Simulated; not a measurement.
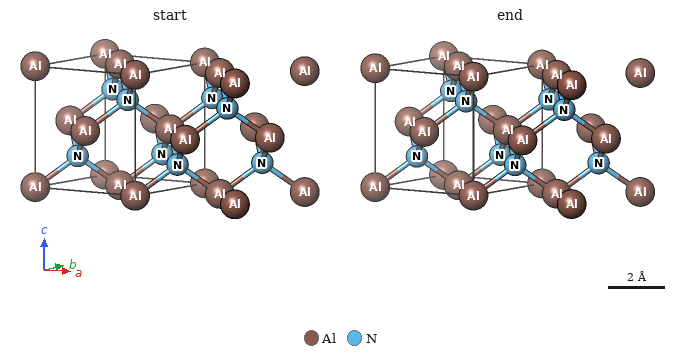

The structure of solid AlN (set up in F-43m) before (left) and after (right) a relaxation, at one scale.

Style: ball-and-stick. Shown: the conventional cell (4 times the calculation's cell), repeated 2 × 1 × 1 with one cell outlined, from a free direction. Lengths and directions refer to the drawn axes.

These are results of DFT PBEsol, scalar-relativistic, plane waves, PAW; settings changed, not measurements.

Input
```yaml
crystal:
  lattice:
    - [0.0, 2.1888400064, 2.1888400064]
    - [2.1888400064, 0.0, 2.1888400064]
    - [2.1888400064, 2.1888400064, 0.0]
  atoms:
    - { symbol: Al, position: [0.0, 0.0, 0.0] }
    - { symbol: "N", position: [0.75, 0.75, 0.75] }
basis:
  ecutwfc: 420
kpoints:
  mp_grid: { grid: [10, 10, 10] }
hamiltonian:
  xc: pbesol
scf:
  occupations: { method: fixed }
  max_iter: 75
output:
  forces: true
  eigenvalues: true
  stress: true
relax:
  adjacent_minimum: "off"
  f_tol: 0.001
  max_steps: 2
  cell: { stress_tol: 0.02, p_target: 20.0 }
```

Launched with:
```bash
dft run input.yaml --threads 1 --pin off --max-ram 3072MiB --backend cpu --events-out ev --progress --plain --runs-dir out
```

**Summarise the run.**

The relaxation stopped without meeting its thresholds, so the last structure isn't shown to be converged. The input was poor on purpose: too few relaxation steps. The energy rises by 15.6 meV per atom in 1 geometry step. With the target pressure of 20 GPa, the enthalpy E + pV changes by −48.2 meV per atom. All forces vanish by symmetry, so only the cell relaxes. The pressure goes from 0.00 to 11.27 GPa. The atoms keep their places relative to the cell (all moves are under 0.005 Å). Cell: a = b = c 4.378 → 4.305 Å (−1.7 %). Volume −4.9 %. Some distances before and after: Al1–N2 1.896 → 1.864 Å. The space group stays F-43m (No. 216).

Cost: the run behind this (2 atoms in its input) lasted 2.5 s of wall time on one thread of AMD EPYC 7R43 (Zen 3), with a peak memory of 0.31 GiB. The host was shared, and the program was a development build.
